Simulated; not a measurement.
# Calculations on AlN

Part 1: Relaxation

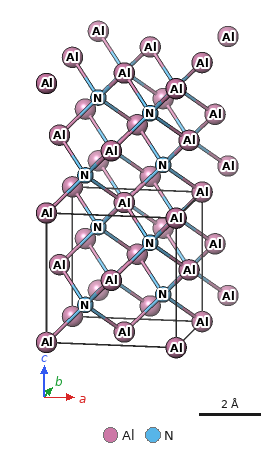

A crystal of AlN (set up in F-43m), before the relaxation. Style: ball-and-stick. Shown: the conventional cell (4 times the calculation's cell), repeated 1 × 2 × 2 with one cell outlined, slightly off an axis. Lengths and directions refer to the drawn axes.

The calculation used an electronic-structure code, DFT PBE, scalar-relativistic, plane waves, PAW.

Input file:
```yaml
crystal:
  lattice:
    - [0.0, 2.1839935596, 2.1839935596]
    - [2.1839935596, 0.0, 2.1839935596]
    - [2.1839935596, 2.1839935596, 0.0]
  atoms:
    - { symbol: Al, position: [0.0, 0.0, 0.0] }
    - { symbol: "N", position: [0.75, 0.75, 0.75] }
basis:
  ecutwfc: 420
kpoints:
  mp_grid: { grid: [10, 10, 10] }
hamiltonian:
  xc: pbe
scf:
  occupations: { method: gaussian, width: 0.02 }
output:
  forces: true
  stress: true
  eigenvalues: true
relax:
  adjacent_minimum: "off"
  f_tol: 0.005
  max_steps: 80
  cell: { stress_tol: 0.05 }
```

Launched with:
```bash
dft run input.yaml --threads 2 --pin off --max-ram 5120MiB --backend cpu --events-out ev --progress --plain --runs-dir out
```

**Predict the outcome.**

No atom moves by more than 0.005 Å relative to the cell. The volume changes by +2.4 %, with a = b = c 4.368 → 4.403 Å (+0.8 %). Near-neighbour distances that change, for instance: Al1–N2 1.891 → 1.907 Å. The space group stays F-43m (No. 216). The energy falls by 7.6 meV per cell of the calculation in 4 accepted moves (6 points after the start). All forces vanish by symmetry, so only the cell relaxes. The pressure goes from 4.86 to 0.00 GPa. At 2 points the geometry stayed and the basis and grid were re-selected for the new cell (energy shift of 1.8 meV per cell of the calculation at most each time).

Part 2: Scan

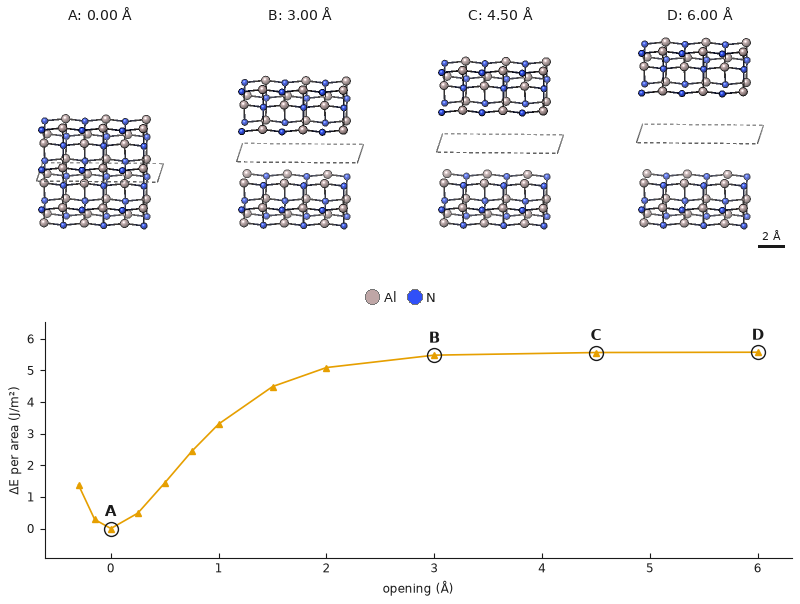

Crystalline AlN (F-43m): the crystal is pulled apart rigidly along the normal of the (0 −1 1) plane of the conventional cell, at a cut between a plane of Al/N below and one of Al/N above, 1.56 Å apart. One cut stands in each cell, which starts 9.3 Å high; nothing is relaxed, and the dashed outline marks the cut. The lettered frames are marked on the plot. A ball-and-stick model of the layers on both sides of the cut, seen from the side, nearly along the cut plane.

Method: DFT PBE, scalar-relativistic, plane waves, PAW. Set-up: plane-wave cutoff 420 eV; k-point mesh 5 × 7 × 3; occupations gaussian; smearing width 0.05 eV; no spin polarisation. Energies (free energies at the smearing named) are counted from the relaxed crystal.

What does the scan show?

Answer. At the widest opening, 6.00 Å, the energy has risen by 5.58 J/m², where the curve has levelled off: this is the ideal work of separation, the sum of the two unrelaxed surface energies of a slab 9.3 Å thick. The steepest rise lies between 0.50 Å and 0.75 Å, with a mean traction of about 40 GPa. Pressing the cut together by 0.30 Å costs 1.38 J/m².

Part 3: Scan

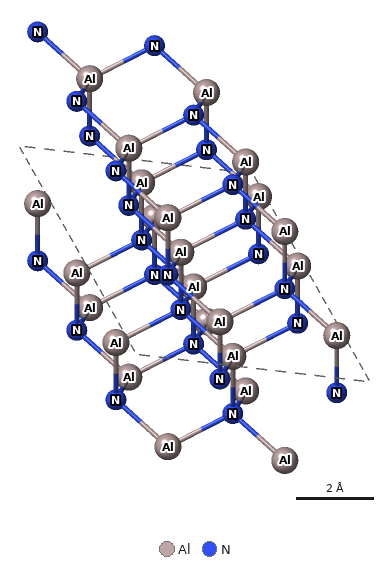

Energy scan for crystalline AlN (F-43m), in which the crystal above a cut along the (1 −1 1) plane of the conventional cell (between a plane of N below and one of Al above, 1.91 Å apart) is slid rigidly over the whole in-plane cell (a gamma surface). One cut stands in each cell, which starts 15.3 Å high; nothing is relaxed, and the dashed outline marks the cut. The picture shows the perfect crystal around the cut (dashed). Style: ball-and-stick. Shown: the layers on both sides of the cut, obliquely from above.

Computed with an electronic-structure code, DFT PBE, scalar-relativistic, plane waves, PAW. (plane-wave cutoff 420 eV; k-point mesh 8 × 8 × 2; occupations gaussian; smearing width 0.05 eV; no spin polarisation). Energies (free energies at the smearing named) are counted from the relaxed crystal.

The input:
```yaml
crystal:
  lattice:
    - [2.2015871003, -2.2015871003, 0.0]
    - [2.2015871003, 0.0, -2.2015871003]
    - [8.8063484012, 8.8063484012, 8.8063484012]
  atoms:
    - { symbol: Al, position: [1.0, 0.0, 0.5] }
    - { symbol: Al, position: [0.3333333333, 0.3333333333, 0.3333333333] }
    - { symbol: Al, position: [0.6666666667, 0.6666666667, 0.6666666667] }
    - { symbol: Al, position: [1.0, 1.0, 0.0] }
    - { symbol: Al, position: [0.3333333333, 0.3333333333, 0.8333333333] }
    - { symbol: Al, position: [0.6666666667, 0.6666666667, 0.1666666667] }
    - { symbol: "N", position: [0.6666666667, 0.6666666667, 0.5416666667] }
    - { symbol: "N", position: [1.0, 0.0, 0.375] }
    - { symbol: "N", position: [0.3333333333, 0.3333333333, 0.7083333333] }
    - { symbol: "N", position: [0.6666666667, 0.6666666667, 0.0416666667] }
    - { symbol: "N", position: [0.0, 0.0, 0.875] }
    - { symbol: "N", position: [0.3333333333, 0.3333333333, 0.2083333333] }
basis:
  ecutwfc: 420
kpoints:
  mp_grid: { grid: [8, 8, 2] }
hamiltonian:
  xc: pbe
scf:
  occupations: { method: gaussian, width: 0.05 }
output:
  forces: true
  stress: true
  eigenvalues: true
```

Run as
```bash
dft run input.yaml --threads 2 --pin off --max-ram 5120MiB --backend cpu --events-out ev --progress --plain --runs-dir out
```

Q: Predict the energy profile on a grid with rows 0.000, 0.167, 0.333, 0.500, 0.667, 0.833, 1.000 and columns 0.000, 0.167, 0.333, 0.500, 0.667, 0.833, 1.000 (slip along a₁ (fraction); slip along a₂ (fraction)).

A: Rows: slip along a₁ (fraction); columns: slip along a₂ (fraction); values in mJ/m².

```
       0.000  0.167  0.333  0.500  0.667  0.833  1.000
0.000      0    533   1796   2516   1796    533      0
0.167    533   1822   3300   3300   1822    533    533
0.333   1796   3300   4152   3300   1796   1117   1796
0.500   2516   3300   3300   2516   1852   1852   2516
0.667   1796   1822   1796   1852   1934   1852   1796
0.833    533    533   1117   1852   1852   1117    533
1.000      0    533   1796   2516   1796    533      0
```

The corners are the perfect crystal. The highest computed fault energy is 4152 mJ/m² at (0.33, 0.33), and the lowest away from the corners 533 mJ/m² at (0.00, 0.17). Relaxation across the fault would lower these values.

As a map, interpolated between the computed points (dots):

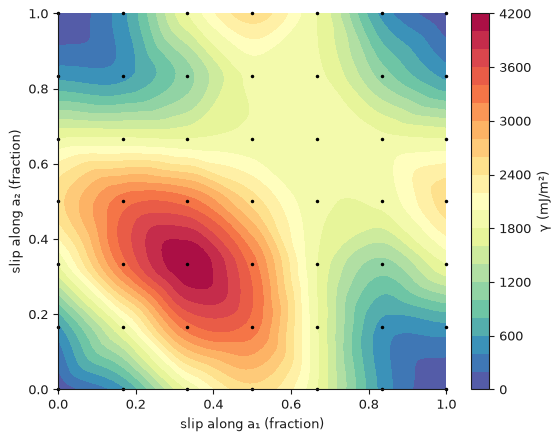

Time and hardware: 22 of the runs behind this (PBE single point; inputs of 12 atoms) needed 3.4 to 17 s of wall time each (median 6.8 s), on 2 threads of Arm Neoverse V2. The hosts were shared, so the times are rough. The program was a development build.
